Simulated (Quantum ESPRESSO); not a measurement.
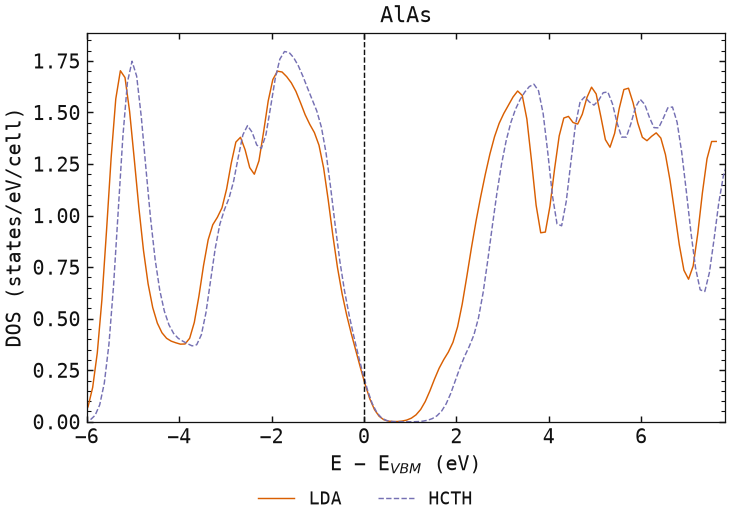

Total densities of states of zincblende AlAs, space group F-43m, 2 atoms in the primitive cell (cubic a = 5.661 Å), by two methods on the same cell. The DOS curves are built from the levels of the k mesh with Gaussians 0.55 eV wide, which also blur the band edges; ripples of that width can come from the mesh. Each is counted from its own valence-band top.

Q: How do the methods compare?

A: LDA gives a gap of 1.24 eV and HCTH gives a gap of 1.76 eV.

Settings. LDA: SG15 PBE 1.2, no spin polarisation, no spin-orbit coupling, 8×8×8 k mesh, 1020 eV cutoff, Fermi-Dirac smearing of 0.05 eV (Quantum ESPRESSO 7.5). HCTH: PseudoDojo 0.4.1 SR PBE standard, no spin polarisation, no spin-orbit coupling, 8×8×8 k mesh, 1143 eV cutoff, Fermi-Dirac smearing of 0.05 eV (Quantum ESPRESSO 7.5).

Gaps are the smallest over all k points computed. The cell is at 0 GPa in LDA and 4 GPa in HCTH. The potentials were made for another functional. Spin-orbit coupling is left out, which matters for As. LDA, GGA and most meta-GGA functionals understate gaps.

Wall-clock times with 2 atoms in the input: LDA band structure, 57 s on one thread of Intel Xeon Platinum 8223CL (Skylake/Cascade Lake); HCTH band structure, 61 s on one thread of Arm Neoverse V2. The times give a sense of scale, and aren't a controlled comparison. The hosts were shared, so the times are rough.
